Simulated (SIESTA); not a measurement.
# Energy of CuWO4 along an even scaling of the cell

System: CuWO4 (P-1, 12 atoms in the cell).
Method: Kohn-Sham DFT of a periodic cell, PBEsol, PseudoDojo 0.4 standard, converted to PSML, no spin polarisation (SIESTA 5.4.2).

The 7 runs differ only in the geometry, by an even scaling of the cell at fixed fractional positions. The structure derives from an entry of the Crystallography Open Database.

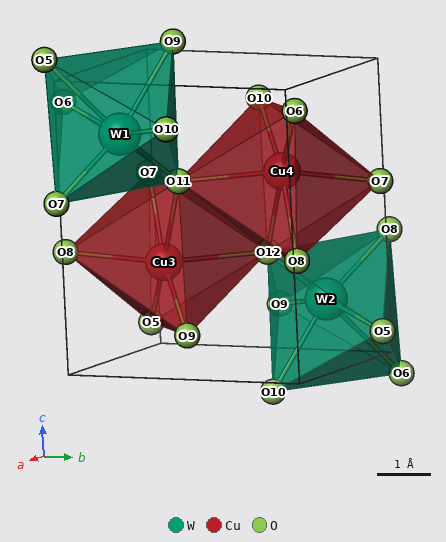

Figure 1. The structure of run 4 (polyhedral view of the cell of the calculation, seen slightly off an axis; polyhedra are completed across the faces of the cell; atoms are numbered from 1 in the order of the input). An atom can appear more than once, as a periodic image.

## Input of run 4
```
SystemName                      CuWO4
SystemLabel                     CuWO4
NumberOfSpecies                 3
NumberOfAtoms                   12
%block ChemicalSpeciesLabel
  1  74 W
  2  29 Cu
  3   8 O
%endblock ChemicalSpeciesLabel

LatticeConstant                 1.0 Ang
%block LatticeVectors
     4.6964000000     0.0000000000     0.0000000000
     0.2074845662     4.8691813598     0.0000000000
     0.7315390857     0.1347758051     5.7810405412
%endblock LatticeVectors
AtomicCoordinatesFormat         Fractional
%block AtomicCoordinatesAndAtomicSpecies
     0.9834000000     0.2670000000     0.8255000000  1  W
     0.0166000000     0.7330000000     0.1745000000  1  W
     0.5038000000     0.2362000000     0.3379000000  2  Cu
     0.4962000000     0.7638000000     0.6621000000  2  Cu
     0.2155000000     0.0512000000     0.0964000000  3  O
     0.7845000000     0.9488000000     0.9036000000  3  O
     0.2707000000     0.0956000000     0.6141000000  3  O
     0.7293000000     0.9044000000     0.3859000000  3  O
     0.7757000000     0.4324000000     0.1231000000  3  O
     0.2243000000     0.5676000000     0.8769000000  3  O
     0.7519000000     0.4171000000     0.6444000000  3  O
     0.2481000000     0.5829000000     0.3556000000  3  O
%endblock AtomicCoordinatesAndAtomicSpecies

%block kgrid.MonkhorstPack
    4   0   0  0.0
    0   4   0  0.0
    0   0   4  0.0
%endblock kgrid.MonkhorstPack
XC.Functional                   GGA
XC.Authors                      PBEsol
PAO.BasisSize                   DZP
PAO.EnergyShift                 0.003 Ry
Mesh.Cutoff                     800 Ry
OccupationFunction              FD
ElectronicTemperature           0.05 eV
MaxSCFIterations                120
SCF.MustConverge                false
SCF.Mixer.Method                Pulay
SCF.Mixer.Weight                0.25
SCF.Mixer.History               8
SCF.DM.Tolerance                5.0e-05
SCF.H.Tolerance                 1.0e-03 eV
WriteForces                     true
Charge.Mulliken                 end
%block PAO.Basis
  W 5
  n=5 0 2
    3.045 0.000
  n=6 0 2
    7.595 0.000
  n=5 1 2
    3.655 0.000
  n=6 1 1
    7.595
  n=5 2 2
    6.615 0.000
  Cu 5
  n=3 0 2
    2.374 0.000
  n=4 0 2
    7.224 0.000
  n=3 1 2
    2.662 0.000
  n=4 1 1
    7.224
  n=3 2 2
    4.908 0.000
%endblock PAO.Basis
```

Command:
```bash
siesta CuWO4.fdf > CuWO4.out 2>&1
```

Run 5 differs from it as follows:
```diff
-     4.6964000000     0.0000000000     0.0000000000
-     0.2074845662     4.8691813598     0.0000000000
-     0.7315390857     0.1347758051     5.7810405412
+     4.7275028932     0.0000000000     0.0000000000
+     0.2088586762     4.9014285337     0.0000000000
+     0.7363838566     0.1356683861     5.8193266937
```

## Results, with one run withheld

| run | volume per atom (Å³) | free energy per atom, from the lowest run given (meV) | pressure (GPa) |
| --- | --- | --- | --- |
| 1 | 10.356 | 68.02 | 24.91 |
| 2 | 10.576 | 38.50 | 18.16 |
| 3 | 10.796 | 17.80 | 12.07 |
| 4 | 11.017 | 5.00 | 6.65 |
| 5 | 11.237 | ? | ? |
| 6 | 11.457 | 0.00 | −2.65 |
| 7 | 11.678 | 6.39 | −6.56 |

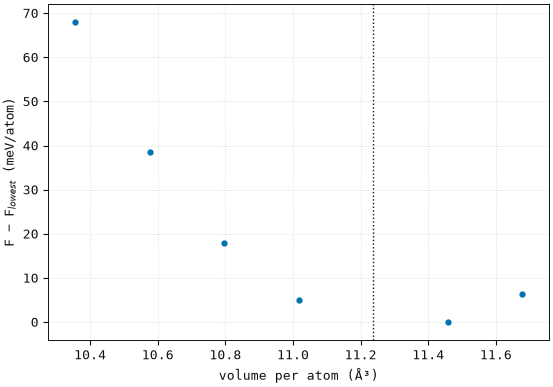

Figure 2. Free energy per atom of the runs given; the dotted line marks run 5.

What should run 5 give?

A cubic polynomial in V^(−2/3) (the Birch–Murnaghan form), fitted to the 6 runs given, misses them by at most 0.01 meV per atom. With x = V^(−2/3) − 0.20263 Å⁻², it reads F = 7.417 + 3990.8 x + 4.6951e+05 x² + 7.7483e+05 x³ (meV per atom). At run 5 it gives −0.67 meV per atom, and the run itself gives −0.71. The slope of the fit gives a pressure −dF/dV of 1.73 GPa there, and the run prints 1.75 GPa. The fit has its minimum at 11.321 Å³ per atom, where V d²F/dV² gives 227 GPa. Cell shape and fractional positions are held, so this is the stiffness under even scaling; the relaxed bulk modulus wasn't computed.

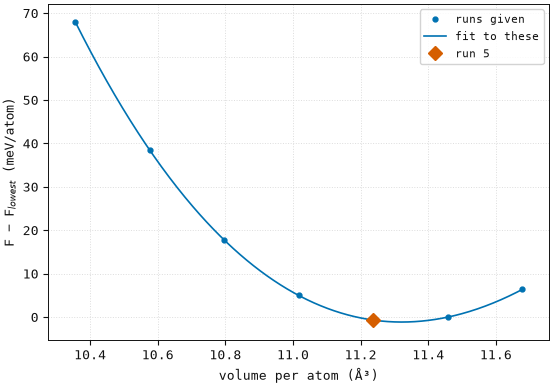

Figure 3. The fit and the withheld run.

## Some lines of the output (run 5)
```
[...]
outcell: Cell volume (Ang**3)        :    134.8426
stepf: Fermi-Dirac step function
siesta: Etot    =    -17619.601001
siesta: FreeEng =    -17619.765849
        iscf     Eharris(eV)        E_KS(eV)     FreeEng(eV)     dDmax    Ef(eV) dHmax(eV)
siesta: E_KS(eV) =           -18022.0995
siesta: E_KS - E_eggbox =    -18022.0995
siesta: Etot    =    -18022.099511
siesta: FreeEng =    -18022.145850
siesta:         Fermi =      -5.589229
siesta: Cell volume =        134.842631 Ang**3
    Orbital volume contribution        =           6.144190 eV
```

Notes: Points of doubt noted for this run: mulliken charges of long orbitals. The run has no spin polarisation, so a magnetic state may lie lower. Spin–orbit coupling is left out, which matters for W. With a small basis of atomic orbitals these values can differ much from converged plane-wave results.

Run times: 7 timed runs behind this (PBEsol single point; inputs of 12 atoms) took 3.5 to 3.8 min of wall time each (median 3.8 min), on one thread of Arm Neoverse V1. The hosts were shared with other jobs, which can slow a run.
